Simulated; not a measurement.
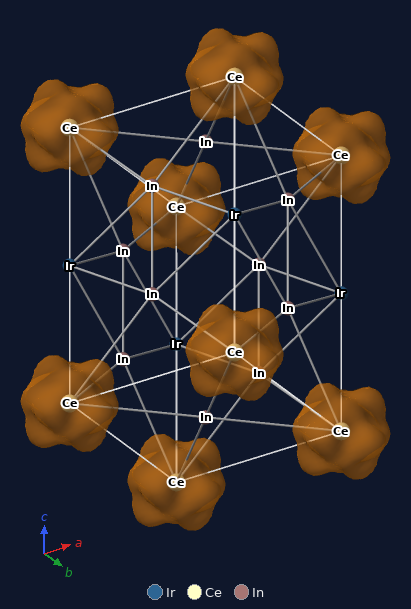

*CeIn₅Ir. Isosurface of the spin density (up minus down) at +0.015 e/Å³ (orange), seen at an oblique angle. Sticks mark near contacts.*

Space group P4/mmm; a structure from a database of computed crystals, not necessarily the ambient phase; the SCF solution may not be the lowest one; no Hubbard U on the f states and no spin–orbit coupling; spin-polarised.

Computed with an electronic-structure code, Kohn-Sham DFT of a periodic cell, RPBE, built-in PAW.

Core electrons are frozen (PAW), and the valence fields are smoothed inside the atomic spheres.

Describe the spin distribution.

Answer. The spin density sits on Ce: +0.8 μB in one cell of 7 atoms: parallel moments, as they must be, since the calculation's own cell holds one magnetic site. The cell of the calculation (7 atoms) carries 0.9 μB of net spin moment.

Time and hardware: the RPBE cell relaxation behind this (7 atoms in its input) took 91 s (wall time) on 4 threads of Arm Neoverse V2, with a peak memory of 0.89 GiB. The host was shared, so the time is rough. The program was a development build.
